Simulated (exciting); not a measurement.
# Energy of Sn along an even scaling of the cell

System: Sn (I4₁/amd, 2 atoms in the cell).
Method: Kohn-Sham DFT of a periodic cell, PBE, all-electron LAPW+lo, shipped species files, no spin polarisation (exciting sodium).

The 7 runs differ only in the geometry, by an even scaling of the cell at fixed fractional positions. The structure derives from a Materials Project entry.

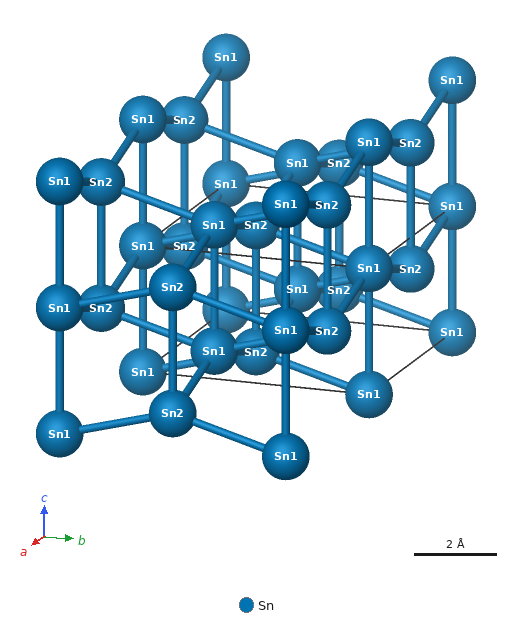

Figure 1. The structure of run 4 (ball-and-stick view of the cell 2 times as large as that of the calculation, set on its symmetry axes, repeated 2 × 1 × 2, seen slightly off an axis; atoms are numbered from 1 in the order of the input).

**Input of run 4**
```
<input>
  <title>Sn</title>
  <structure speciespath="./" tshift="false">
    <crystal scale="1">
      <basevect>-5.556060228450 5.556060228450 3.022242749590</basevect>
      <basevect>5.556060228450 -5.556060228450 3.022242749590</basevect>
      <basevect>5.556060228450 5.556060228450 -3.022242749590</basevect>
    </crystal>
    <species speciesfile="Sn.xml" rmt="2.3">
      <atom coord="0.000000000000 0.000000000000 0.000000000000"/>
      <atom coord="0.750000000000 0.250000000000 0.500000000000"/>
    </species>
  </structure>
  <groundstate do="fromscratch" ngridk="9 9 9" rgkmax="9" gmaxvr="14" lmaxapw="10" lmaxmat="10" lmaxvr="8" xctype="GGA_PBE" stype="Fermi Dirac" swidth="0.00183747" nempty="10" ValenceRelativity="iora*" epsengy="1e-05" epspot="1e-05" maxscl="60" tforce="true" outputlevel="normal"/>
  <properties>
    <chargedensityplot>
      <plot3d>
        <box grid="23 23 23">
          <origin coord="0 0 0"/>
          <point coord="1 0 0"/>
          <point coord="0 1 0"/>
          <point coord="0 0 1"/>
        </box>
      </plot3d>
    </chargedensityplot>
    <elfplot>
      <plot3d>
        <box grid="23 23 23">
          <origin coord="0 0 0"/>
          <point coord="1 0 0"/>
          <point coord="0 1 0"/>
          <point coord="0 0 1"/>
        </box>
      </plot3d>
    </elfplot>
    <exccplot>
      <plot3d>
        <box grid="23 23 23">
          <origin coord="0 0 0"/>
          <point coord="1 0 0"/>
          <point coord="0 1 0"/>
          <point coord="0 0 1"/>
        </box>
      </plot3d>
    </exccplot>
  </properties>
</input>
```

Command:
```bash
OMP_NUM_THREADS=1 exciting_smp
```

Run 6 has the same physical settings and fractional positions; its lattice vectors (Å) are:
```
  -2.978831    2.978831    1.620348
   2.978831   -2.978831    1.620348
   2.978831    2.978831   -1.620348
```

**Results, with one run withheld**

| run | volume per atom (Å³) | free energy per atom, from the lowest run given (meV) |
| --- | --- | --- |
| 1 | 25.991 | 36.07 |
| 2 | 26.544 | 20.37 |
| 3 | 27.097 | 9.38 |
| 4 | 27.650 | 2.98 |
| 5 | 28.203 | 0.00 |
| 6 | 28.756 | ? |
| 7 | 29.309 | 3.84 |

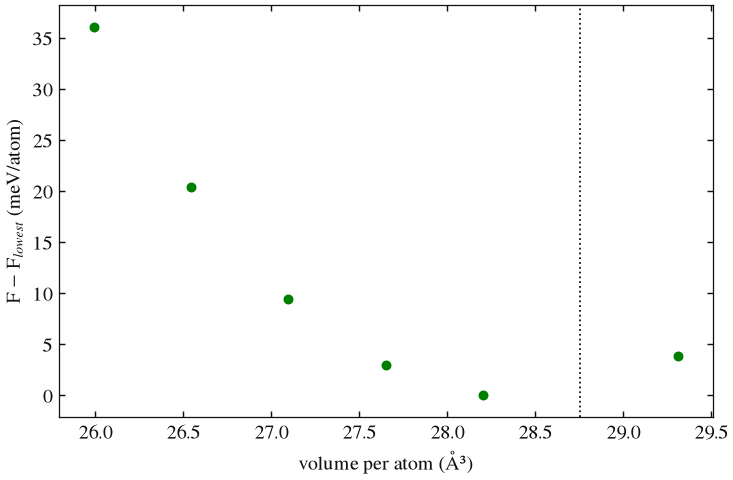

Figure 2. Free energy per atom of the runs given; the dotted line marks run 6.

What should run 6 give?

A cubic polynomial in V^(−2/3) (the Birch–Murnaghan form), fitted to the 6 runs given, misses them by at most 0.10 meV per atom. With x = V^(−2/3) − 0.10995 Å⁻², it reads F = 5.0376 + 4173.8 x + 8.5656e+05 x² + 6.6849e+06 x³ (meV per atom). At run 6 it gives 0.50 meV per atom, and the run itself gives 0.50. The fit has its minimum at 28.396 Å³ per atom, where V d²F/dV² gives 46.7 GPa. Cell shape and fractional positions are held, so this is the stiffness under even scaling; the relaxed bulk modulus wasn't computed.

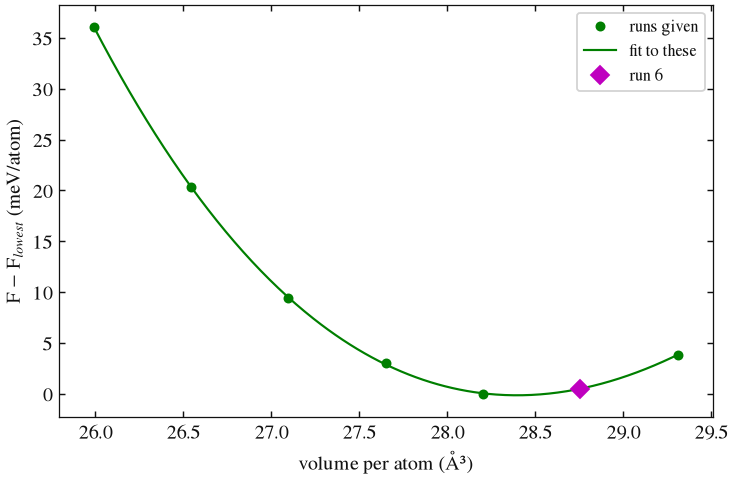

Figure 3. The fit and the withheld run.

**Some lines of the output (run 6)**
```
[...]
 DOS at Fermi energy (states/Ha/cell)       :        23.92311763
 Absolute change in total energy   (target) :  0.739266E-05  ( 0.100000E-04)
 Total energy                               :    -12358.16925403
 Fermi energy                               :         0.23349201
 DOS at Fermi energy (states/Ha/cell)       :        23.92312200
 Absolute change in total energy   (target) :  0.245035E-04  ( 0.100000E-04)
 Total energy                               :    -12358.16924829
 DOS at Fermi energy (states/Ha/cell)       :        23.92312516
 Absolute change in total energy   (target) :  0.574227E-05  ( 0.100000E-04)
 Total energy                               :    -12358.16925010
 DOS at Fermi energy (states/Ha/cell)       :        23.92312424
 Absolute change in total energy   (target) :  0.181036E-05  ( 0.100000E-04)
 Total energy                               :    -12358.16925041
 DOS at Fermi energy (states/Ha/cell)       :        23.92312414
```

Wall time of the runs with 2 atoms in the input: PBE equation of state (6 runs), 3.1 to 3.9 min each; PBE single point, 4.5 min. They ran on one thread of Arm Neoverse V2. The times give a sense of scale, and aren't a controlled comparison. The hosts were shared with other jobs, which can slow a run.
